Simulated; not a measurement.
```cif
data_structure
_symmetry_space_group_name_H-M 'P 1'
_symmetry_Int_Tables_number 1
_cell_length_a 3.3896
_cell_length_b 3.3896
_cell_length_c 6.5663
_cell_angle_alpha 90.000
_cell_angle_beta 90.000
_cell_angle_gamma 120.000
_cell_volume 65.33
loop_
_atom_site_label
_atom_site_type_symbol
_atom_site_fract_x
_atom_site_fract_y
_atom_site_fract_z
_atom_site_occupancy
S1 S 0.33333 0.66667 0.23779 1
Se1 Se 0.66667 0.33333 0.75225 1
Ta1 Ta 0.00000 0.00000 0.00996 1
```

Space group P3m1; a structure from a database of computed crystals, not necessarily the ambient phase; started from the TaSeS prototype, which need not be the ambient phase.

Method: DFT PBEsol, spin-orbit coupling, plane waves, PAW.

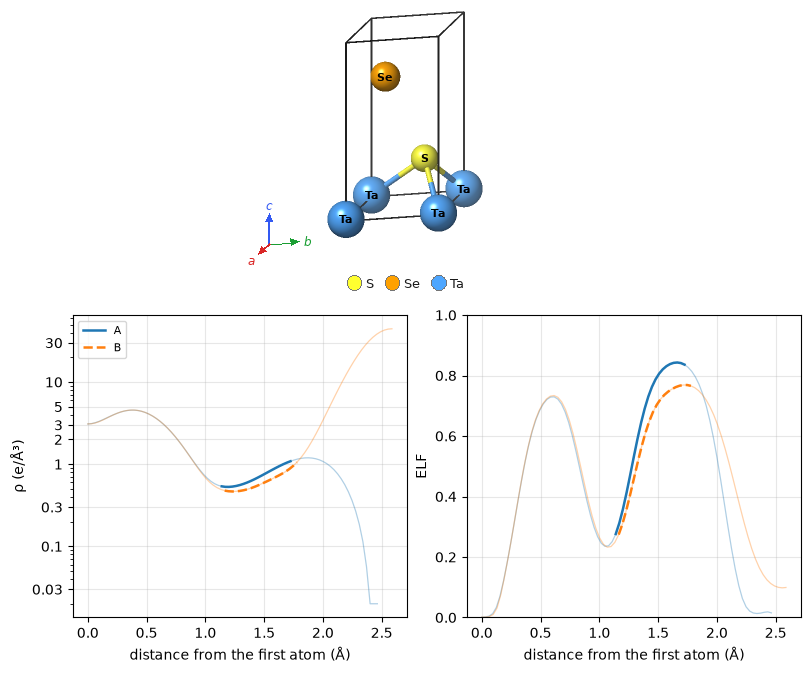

TaSeS. Valence pseudo-density and electron localisation function along straight lines between neighbouring atoms. Thin, pale parts lie inside the atomic spheres. The structure is drawn too.

Core electrons are frozen (PAW), and the valence fields are smoothed inside the atomic spheres.

**Which curve belongs to which contact (Ta–S and Ta–Se)? The first atom named is at distance zero.**

Curve A: Ta–S (2.46 Å): the density is about 0.53 e/Å³ at the midpoint; the ELF peaks at about 0.85 in the valence shell of S, 0.8 Å from its nucleus, and is about 0.40 at the midpoint. Curve B: Ta–Se (2.59 Å): the density is about 0.47 e/Å³ at the midpoint; the ELF is about 0.45 at the midpoint.

Cost: the PBEsol single point with spin-orbit coupling behind this (3 atoms in its input) needed 32 s on 4 threads of Arm Neoverse V2, with a peak memory of 0.81 GiB. Command: `dft run input.yaml --threads 4 --pin off --max-ram 9216MiB --backend cpu --events-out ev --progress --plain --runs-dir out`. The host was shared, so the time is rough. The program was a development build.
